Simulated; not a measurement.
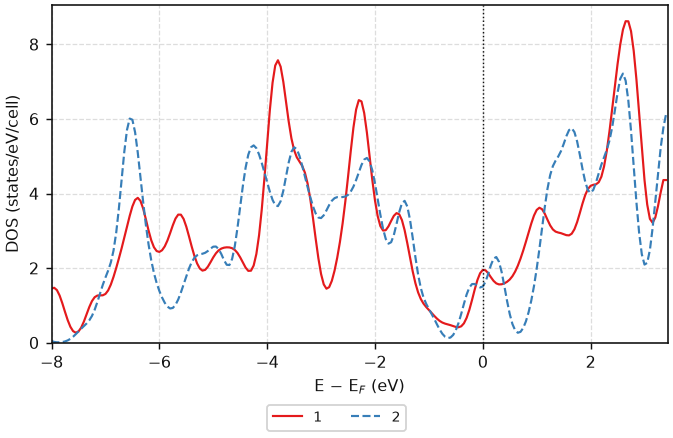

Densities of states of two runs on HfSiSe, space group P4/nmm, 6 atoms in the cell, each from its own Fermi level, built from the levels of each run's k mesh with Gaussians 0.4 eV wide, which blur the band edges.

Input of the base run:

```
crystal:
  lattice:
    - [3.611794, 0.0, 0.0]
    - [0.0, 3.611794, 0.0]
    - [0.0, 0.0, 8.278272]
  atoms:
    - { symbol: Hf, position: [0.0, 0.5, 0.259] }
    - { symbol: Hf, position: [0.5, 0.0, 0.741] }
    - { symbol: Si, position: [0.0, 0.0, 0.0] }
    - { symbol: Si, position: [0.5, 0.5, 0.0] }
    - { symbol: Se, position: [0.0, 0.5, 0.615] }
    - { symbol: Se, position: [0.5, 0.0, 0.385] }
  symmetry: { tolerance: 0.0003 }
kpoints:
  mp_grid: { grid: [5, 5, 2], shift: [0, 0, 0] }
magnetization:
  spin_polarized: false
scf:
  occupations: { method: fermi_dirac }
hamiltonian:
  pseudopotentials: { kind: paw }
  xc: pbe
basis:
  ecutwfc: 420
output:
  forces: true
  stress: true
  eigenvalues: true
```

Run as:
```bash
dft run input.yaml --threads 1 --pin off --max-ram 2560MiB --backend cpu --events-out ev --progress --plain --runs-dir out
```

The second run changes kpoints.mp_grid.shift from [0, 0, 0] to [0.5, 0.5, 0.5].

> Which curve is the changed run?

Curve 2. The base run has no gap on its mesh; the changed run has a gap of 0.45 eV on its mesh. The shifted mesh leaves out Γ and other symmetric points, so it misses a band edge and overstates the gap. The free energy falls by 6.8 meV an atom.

On the base run: The atoms aren't at rest in this cell (largest force 0.4 eV/Å), so the relaxed material can differ. Spin-orbit coupling is left out, which matters for Hf.

Time and hardware: of two timed runs behind this (inputs of 6 atoms), the shorter took 3.1 s of wall time and the longer 5.5 s, on one thread of Arm Neoverse V1. The hosts were shared with other jobs. The program was a development build.
